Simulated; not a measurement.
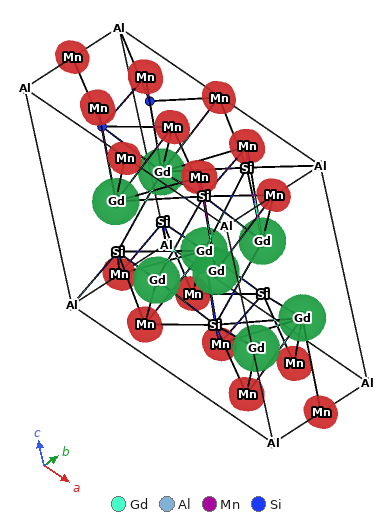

Figure. Gd8Mn7AlSi8 (cell with a defect). Isosurfaces of the magnetisation density (up minus down) at +0.8 (green) and −0.8 e/Å³ (red), seen slightly off an axis. Sticks mark near contacts.

Spin-polarised.

Computed with DFT PBEsol, scalar-relativistic, plane waves, PAW.

```
Gd Al Mn Si
1.0
     0.00000    7.80610    0.00000
    -7.80610    0.00000    0.00000
     3.90305   -3.90305    7.04464
Gd Al Mn Si
8 1 7 8
Direct
  0.83165 0.57633 0.66213
  0.33314 0.57472 0.66512
  0.83167 0.08252 0.66221
  0.33321 0.08712 0.66523
  0.42223 0.16690 0.33712
  0.91604 0.16687 0.33705
  0.42384 0.66539 0.33414
  0.91144 0.66534 0.33401
  0.00045 0.99809 0.99960
  0.49756 0.99529 0.99393
  0.00328 0.50100 0.00533
  0.50033 0.49819 0.99963
  0.75304 0.75079 0.99971
  0.24780 0.75074 0.99962
  0.75298 0.24556 0.99962
  0.24777 0.24552 0.99955
  0.59705 0.34196 0.19297
  0.10649 0.36352 0.21170
  0.59711 0.84775 0.19307
  0.10653 0.84487 0.21177
  0.65662 0.40154 0.80634
  0.15076 0.40143 0.80614
  0.63502 0.89207 0.78754
  0.15368 0.89203 0.78746
```

> Which atoms carry the moments, and with what signs?

The largest spin moments sit on Gd: +7.1 μB (×8); Mn: −1.8 μB and −2.0 μB (×4) in one cell of 24 atoms, with smaller moments on other sites: Mn (up to −1.67 μB): ferrimagnetic (opposed moments on unlike sites) in this solution. The cell of the calculation (24 atoms) carries 45.7 μB of net spin moment.

Timing: the PBEsol relaxation behind this (24 atoms in its input) took 9.6 min of wall time on 8 threads of Arm Neoverse V1, with a peak memory of 4.8 GiB. Command: `dft run input.yaml --threads 8 --pin off --max-ram 14336MiB --backend cpu --events-out ev --progress --plain --runs-dir out`. The host was shared, and the program was a development build.
